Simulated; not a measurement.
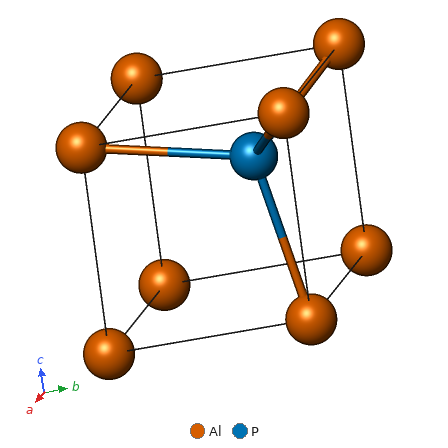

System: interstitial (added C) in AlP. The picture shows the cell.

The given structure:
```xyz
2
Lattice="0.0000 2.7537 2.7537 2.7537 0.0000 2.7537 2.7537 2.7537 0.0000" Properties=species:S:1:pos:R:3 pbc="T T T"
Al    0.0000    0.0000    0.0000
P     4.1305    4.1305    4.1305
```

How it was computed, with an electronic-structure code: charge states of a point defect in a periodic supercell, each relaxed, energies over the elements' standard states with the Fermi level at the host's valence band top, point-charge and potential alignment terms added, no band filling term, levels over that top; plane waves with PAW datasets; energies extrapolated to zero smearing. Level: PBE, allowed.

- host atoms in supercell: 32
- wave cutoff: 420 eV
- k mesh: 2×2×2
- occupations: Gaussian
- smearing width: 0.01 eV
- k shift: (0.5, 0.5, 0.5) (mesh steps)
- start displacement: 0 Å
- defect kind: interstitial
- removed element: none
- added element: C
- defect place: (0.5, 0.5, 0.5) (fraction of the host cell vector)
- host gap: 1.632 eV
- static dielectric xx yy zz: (10.38, 10.38, 10.38)

Predict the formation energy of each charge state against the Fermi level.

The stable charge changes at 0.76 eV (+2/+1) and 1.31 eV (+1/0) above the valence band top. Of the charges run, the lowest is +2 at the valence band top, +1 at mid-gap and 0 at the conduction band bottom, 1.63 eV higher. With the Fermi level at mid-gap the formation energy is 6.6 eV against the elements' standard states.

| charge | formation energy with the Fermi level at the valence band top (eV) |
| --- | --- |
| +3 | 5.75 |
| +2 | 5.05 |
| +1 | 5.81 |
| 0 | 7.12 |

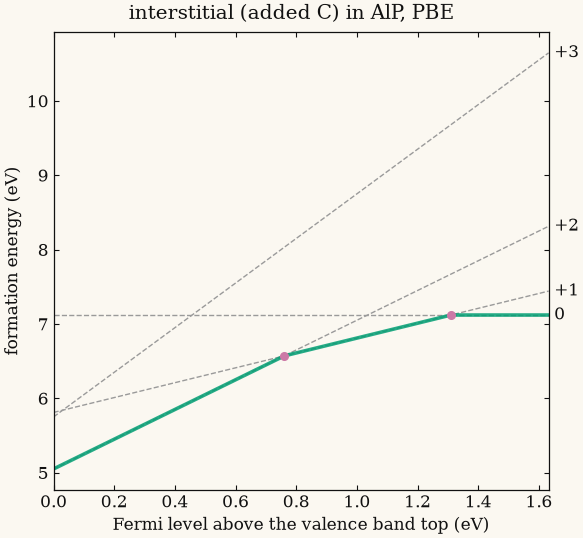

The thick line follows the lowest charge state; the axis spans the host's computed gap.

Limits of the calculation: charged cell in a neutralising background; coarse k mesh; fractional moment from partly filled bands; narrow smearing for a metal; potential alignment in doubt; small supercell; symmetry that the supercell leaves at the site kept.

Wall time of the runs: PBE single point (32 atoms), 3.9 s; PBE relaxation (4 runs, 33 atoms), 18 to 95 s each. They ran on 4 threads of Arm Neoverse V1. Launch command: `dft run input.yaml --threads 4 --pin off --max-ram 6144MiB --backend cpu --events-out ev --progress --plain --runs-dir out`. The times give a sense of scale, and aren't a controlled comparison. The machines were shared with other jobs. The program was a development build.
